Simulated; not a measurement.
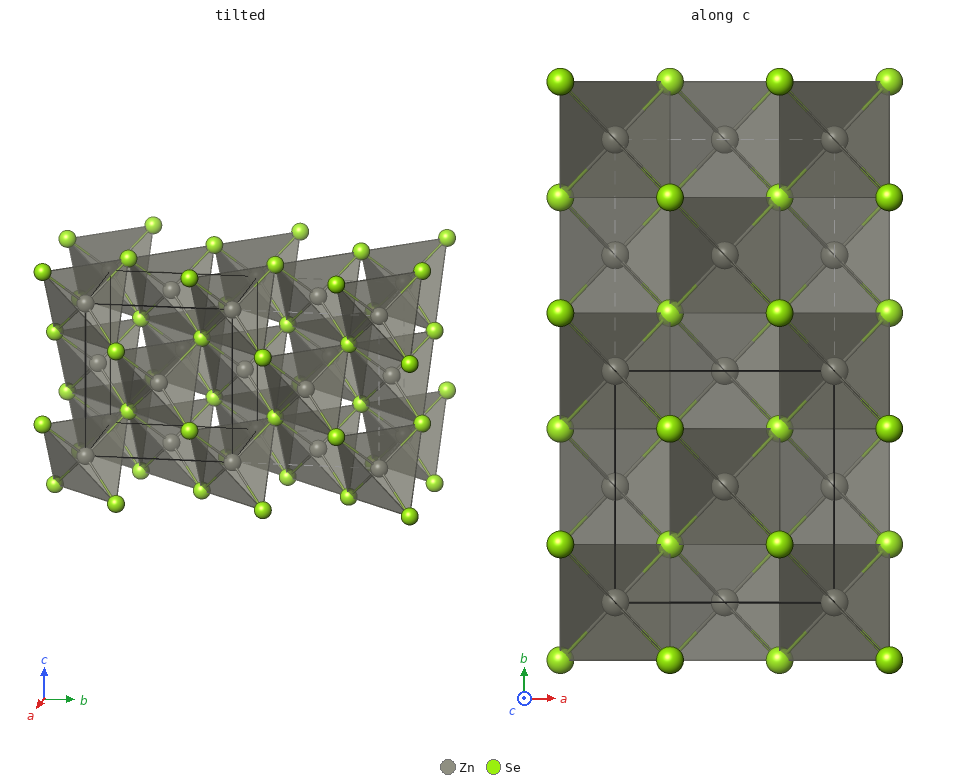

Polyhedral representation of a periodic structure, projected slightly off an axis and along the c axis. A 1×2×1 array of cells is drawn; the conventional unit cell has the solid edges. Some atoms of the next cells are drawn as well. Cell: a = 5.431 Å, b = 5.732 Å, c = 6.033 Å, α = 90.00°, β = 90.00°, γ = 90.00°.

Notes on the structure:

Its composition is ZnSe. It is face-centred orthorhombic, space group F222 (No. 22). In the cell are 4 Zn, 4 Se, which makes 4 formula units. The polyhedra are ZnSe4 tetrahedra; they share corners. Around each Zn lie four Se in a tetrahedral arrangement at about 2.5 Å. Each Se atom is coordinated by four Zn in a tetrahedral arrangement at about 2.5 Å. The bonds build a three-dimensional framework.

The structure comes from a structure as deposited in the Crystallography Open Database. The cell was then strained or its atoms displaced on purpose. The program was used for an electronic-structure calculation on it.

Time and hardware: the PBE single point behind this (2 atoms in its input) needed 2.6 s of wall time on one thread of AMD EPYC 9R45 (Zen 5), with a peak memory of 0.46 GiB. The host was shared with other jobs. The program was a development build.
